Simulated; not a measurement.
One cell, run at 4 values of the density cutoff.
The run: CuO (Cc, 4 atoms in the cell), by DFT PBE, scalar-relativistic, plane waves, PAW; cutoff 420 eV, 16×16×8 k-mesh, Gaussian smearing of 0.1 eV.
ΔE is the free energy less its value at the largest setting, 3780 eV.
Dashed lines or grey bands mark the tolerance: 1 meV/atom.
The atoms sit off their equilibrium sites.
Values: 840 eV, 1260 eV, 1680 eV and 3780 eV.

> How do the results converge (to 1 meV/atom)?

The free energy is within 1 meV/atom of the largest setting's value from 1260 eV on. It is off by −11 meV/atom at 840 eV.

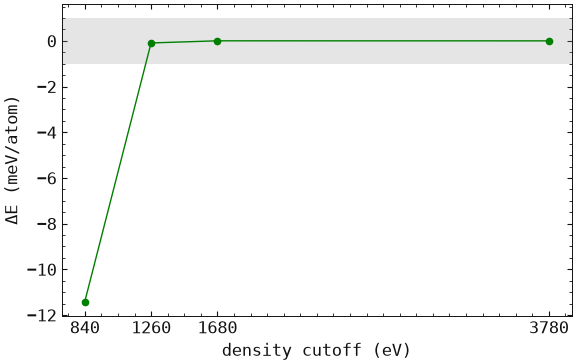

Run times: 4 timed runs behind this (PBE single point; inputs of 4 atoms) took 43 to 68 s of wall time each, on one thread of Arm Neoverse V2. The hosts were shared with other jobs. The program was a development build.
